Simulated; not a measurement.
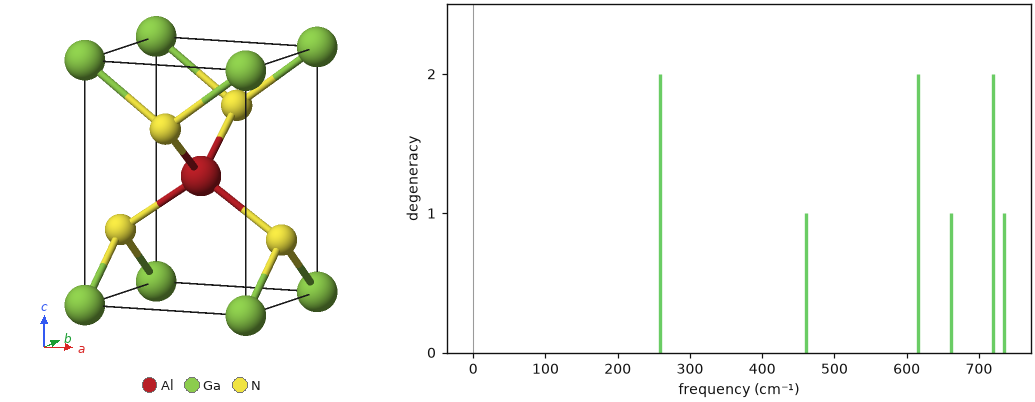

The picture above shows the zone-centre optical phonon frequencies (the three acoustic modes are left out) for AlGaN₂, space group P-4m2 (No. 115). The conventional cell is drawn beside the plot.

Cell as given: a = 3.079 Å, b = 3.079 Å, c = 4.330 Å, α = 90.00°, β = 90.00°, γ = 90.00°; 4 atoms.

Computed with an electronic-structure code: harmonic phonon frequencies at the zone centre with atoms at rest in the given cell, without the long-range term of polar modes, the three translations left out, imaginary frequencies are negative; plane waves with PAW datasets, Γ-centred k mesh. Level: LDA, no spin polarisation.

wave cutoff 420 eV; k mesh 8×8×6; occupations fixed; pressure 8 GPa; phonon method linear response.

This calculation gives: highest mode 735.2 cm⁻¹ and lowest optical mode 258.8 cm⁻¹.

Now the cell is compressed by 2.7 % in volume, to 9.98 Å³/atom, with shape and atoms relaxed (pressure 15 GPa against 8). What happens?

The highest mode rises from 735.2 to 759.7 cm⁻¹ (+3.3 %) and the lowest optical mode hardly changes (258.8 and 258.2 cm⁻¹). The shift of the highest mode amounts to a Grüneisen parameter of 1.18.

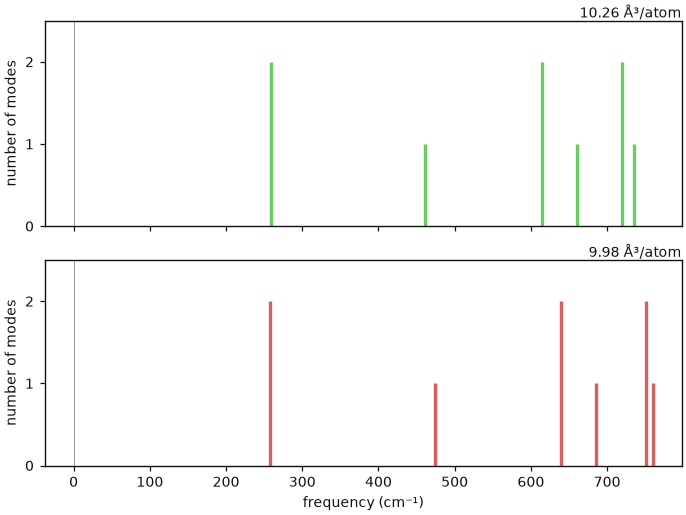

The two results together.

For both, limits of the calculation: response not fully shown to be converged on the k mesh.

Cost: two timed runs behind this (LDA phonon) needed 1.7 min of wall time each, on one thread of Intel Xeon Platinum 8488C (Sapphire Rapids). Launch command: `dft run input.yaml --threads 1 --pin off --max-ram 3072MiB --backend cpu --events-out ev --progress --plain --runs-dir out`. The hosts were shared, and the program was a development build.
